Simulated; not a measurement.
```
Li Sc S
1.0
     3.90492    0.00000    0.00000
    -1.95246    3.38176    0.00000
     0.00000    0.00000   17.56578
Li Sc S
3 3 6
Direct
  0.00000 0.00000 0.00834
  0.66667 0.33333 0.34167
  0.33333 0.66667 0.67500
  0.33333 0.66667 0.16553
  0.00000 0.00000 0.49887
  0.66667 0.33333 0.83220
  0.66667 0.33333 0.08603
  0.33333 0.66667 0.41936
  0.00000 0.00000 0.75270
  0.00000 0.00000 0.24010
  0.66667 0.33333 0.57344
  0.33333 0.66667 0.90677
```

Space group R3m; a structure from a database of computed crystals, not necessarily the ambient phase; changed on purpose from its base cell (strained and moved within a subgroup); computed pressure about −6 GPa in this cell.

Computed with DFT PBEsol, scalar-relativistic, plane waves, PAW.

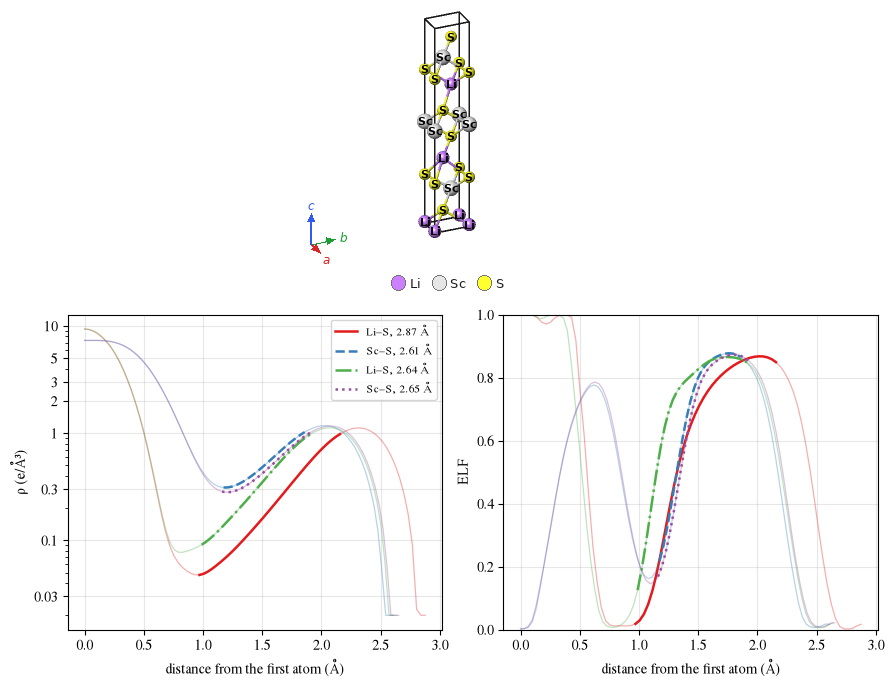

LiScS$_{2}$. Valence pseudo-density and electron localisation function along straight lines between neighbouring atoms. Thin, pale parts lie inside the atomic spheres. The structure is drawn too.

Core electrons are frozen (PAW), and the valence fields are smoothed inside the atomic spheres.

**Compare the contacts.**

Li–S (2.87 Å): the density is about 0.13 e/Å³ at the midpoint; the ELF peaks at about 0.85 in the valence shell of S, 0.9 Å from its nucleus, and falls to about 0 next to Li: a closed-shell, largely ionic contact.
Sc–S (2.61 Å): ρ at the midpoint is about 0.34 e/Å³; the ELF peaks at about 0.90 in the valence shell of S, 0.8 Å from its nucleus, and is about 0.45 at the midpoint.
Li–S (2.64 Å): ρ at the midpoint is about 0.2 e/Å³; the ELF peaks at about 0.85 in the valence shell of S, 0.9 Å from its nucleus, and falls to about 0 next to Li (an ionic contact with no shared pair).
Sc–S (2.65 Å): ρ at the midpoint is about 0.31 e/Å³; the ELF peaks at about 0.85 in the valence shell of S, 0.9 Å from its nucleus, and is about 0.45 at the midpoint.

The PBEsol single point behind this (4 atoms in its input) took 25 s (wall time) on one thread (processor not recorded). Launch command: `dft run input.yaml --threads 1 --pin off --max-ram 1331MiB --backend cpu --events-out ev --progress --plain --runs-dir out`. The program was a development build.
